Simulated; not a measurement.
Structure data:

```yaml
crystal:
  lattice:
    - [4.77386, 0.00000, 0.00000]
    - [-2.38693, 4.13429, 0.00000]
    - [0.00000, 0.00000, 13.01486]
  atoms:
    - { symbol: Al, position: [0.33333, 0.66667, 0.31459] }
    - { symbol: Al, position: [0.66667, 0.33333, 0.18541] }
    - { symbol: Al, position: [0.66667, 0.33333, 0.48125] }
    - { symbol: Al, position: [0.00000, 0.00000, 0.35208] }
    - { symbol: O, position: [0.02747, 0.66667, 0.41667] }
    - { symbol: O, position: [0.69414, 0.69414, 0.25000] }
    - { symbol: O, position: [0.63919, 0.97253, 0.41667] }
    - { symbol: O, position: [0.33333, 0.36081, 0.41667] }
    - { symbol: O, position: [0.00000, 0.30586, 0.25000] }
    - { symbol: O, position: [0.30586, 0.00000, 0.25000] }
    - { symbol: Al, position: [0.00000, 0.00000, 0.64792] }
    - { symbol: Al, position: [0.33333, 0.66667, 0.51875] }
    - { symbol: Al, position: [0.33333, 0.66667, 0.81459] }
    - { symbol: Al, position: [0.66667, 0.33333, 0.68541] }
    - { symbol: O, position: [0.69414, 0.00000, 0.75000] }
    - { symbol: O, position: [0.36081, 0.02747, 0.58333] }
    - { symbol: O, position: [0.30586, 0.30586, 0.75000] }
    - { symbol: O, position: [0.00000, 0.69414, 0.75000] }
    - { symbol: O, position: [0.66667, 0.63919, 0.58333] }
    - { symbol: O, position: [0.97253, 0.33333, 0.58333] }
    - { symbol: Al, position: [0.66667, 0.33333, 0.98125] }
    - { symbol: Al, position: [0.00000, 0.00000, 0.85208] }
    - { symbol: Al, position: [0.00000, 0.00000, 0.14792] }
    - { symbol: Al, position: [0.33333, 0.66667, 0.01875] }
    - { symbol: O, position: [0.36081, 0.33333, 0.08333] }
    - { symbol: O, position: [0.02747, 0.36081, 0.91667] }
    - { symbol: O, position: [0.97253, 0.63919, 0.08333] }
    - { symbol: O, position: [0.66667, 0.02747, 0.08333] }
    - { symbol: O, position: [0.33333, 0.97253, 0.91667] }
    - { symbol: O, position: [0.63919, 0.66667, 0.91667] }
```

What crystal do these data define?

Answer. The solid is Al2O3. It is rhombohedral (trigonal R), space group R-3c (No. 167). Prototype: corundum. The cell has 30 atoms, namely 12 Al, 18 O. The neighbours of Al are six O in a distorted octahedral arrangement at 1.86 to 1.97 Å. Each O has four Al at 1.86 to 1.97 Å. Some metal-metal contacts may not be counted. The bonds build a three-dimensional framework.

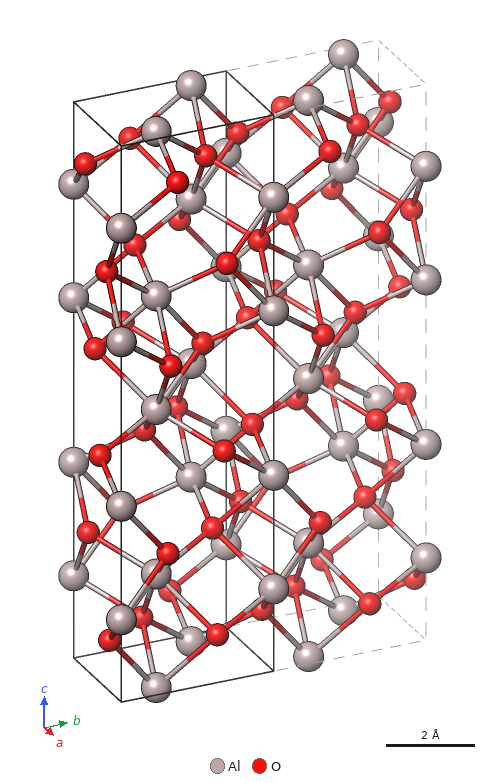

This ball-and-stick model is shown slightly off an axis. Shown are 1×2×1 repeats of the conventional unit cell, one of them outlined in solid lines.

Its origin is a structure listed in the Materials Project. Earlier steps of the study, as a rule a relaxation of our own, may have changed the cell and positions, so they can lie some per cent off the listed ones. An electronic-structure calculation with the program was run on it.

Time and hardware: a run of the calculation behind this (10 atoms in its input) took 6.7 s on 4 threads of Arm Neoverse N1, with a peak memory of 0.41 GiB. Launch command: `dft run input.yaml --threads 4 --pin off --max-ram 10240MiB --backend cpu --events-out ev --progress --plain --runs-dir out`. The host was shared with other jobs. The program was a development build.
